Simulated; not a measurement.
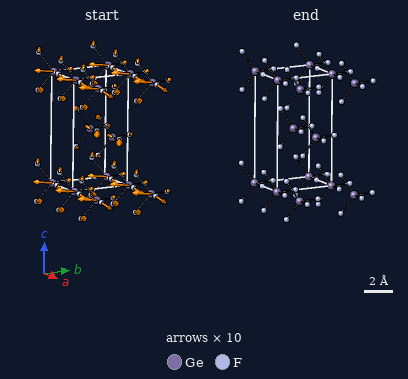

The structure of solid GeF₄ (set up in P1) (coarse preliminary run) before (left) and after (right) a relaxation, at one scale. The orange arrows give the displacements (the part carried along by the change of the cell is left out), 10 times their true length.

Style: ball-and-stick. Shown: the cell of the calculation, repeated 2 × 1 × 1 with one cell outlined, slightly off an axis.

All numbers below come from an electronic-structure code, DFT PBE, scalar-relativistic, plane waves, PAW.

Input
```yaml
crystal:
  lattice:
    - [2.7419109276, -2.8145091194, -2.8638847091]
    - [-2.8527487884, -2.9287096912, 2.8672474201]
    - [-5.7160821178, -0.1074751498, -5.852554531]
  atoms:
    - { symbol: Ge, position: [0.0173029203, 0.0304855193, -0.0018149857] }
    - { symbol: Ge, position: [0.5069793268, 0.5100096587, 0.4962066746] }
    - { symbol: F, position: [0.8357069853, 0.8135744442, 0.8302433052] }
    - { symbol: F, position: [0.3291285154, 0.3251499161, 0.3326789719] }
    - { symbol: F, position: [0.3343743016, 0.9808300872, 0.004574023] }
    - { symbol: F, position: [0.8263466475, 0.5080954769, 0.5020703468] }
    - { symbol: F, position: [0.9915542915, 0.3380023783, 0.9985396761] }
    - { symbol: F, position: [0.4954831936, 0.8359457779, 0.5002784627] }
    - { symbol: F, position: [0.3334081568, 0.3334202295, 0.6714469405] }
    - { symbol: F, position: [0.829715661, 0.8244865119, 0.1657765848] }
basis:
  ecutwfc: 420
kpoints:
  mp_grid: { grid: [4, 4, 2] }
hamiltonian:
  xc: pbe
scf:
  occupations: { method: gaussian, width: 0.1 }
  lower_state_search: "off"
output:
  forces: true
  stress: true
  eigenvalues: true
relax:
  adjacent_minimum: "off"
  f_tol: 0.025
  max_steps: 60
  cell: { stress_tol: 0.25 }
```

Run as
```bash
dft run input.yaml --threads 1 --pin off --max-ram 2560MiB --backend cpu --events-out ev --progress --plain --runs-dir out
```

**What changed between the two?**

The atom that moves furthest relative to the cell is Ge1 (0.16 Å along [−1 −2 0]). Largest moves by element: Ge 0.16 Å, F 0.11 Å. The volume changes by +1.9 %, with a 4.862 → 4.932 Å (+1.4 %), b 4.994 → 5.010 Å (+0.3 %), c 8.182 → 8.199 Å (+0.2 %), α 90.2° → 90.4°, β 88.0° → 88.6°, γ 108.7° → 108.9°. Some distances before and after: Ge2–F6 1.558 → 1.715 Å, Ge1–F7 1.580 → 1.713 Å, Ge1–F3 1.817 → 1.713 Å, Ge1–F5 1.641 → 1.715 Å. Among the angles between lasting bonds that change: F5–Ge1–F7 121.2° → 109.3°, F3–Ge1–F10 100.3° → 109.7°, F5–Ge1–F10 101.4° → 109.2°. The space group stays P1 (No. 1). After 5 accepted moves (6 points after the start) the energy has fallen by 120 meV per atom. Largest force component: 6.4 eV/Å at the start, 0.015 eV/Å at the end. Pressure: 6.49 GPa at the start and 0.12 GPa at the end. At 1 point the geometry stayed and the basis and grid were re-selected for the new cell (energy shift of 1.4 meV per atom at most each time). The run took 110 s on 1 thread of Arm Neoverse V2 (shared host), peak memory 0.45 GiB.
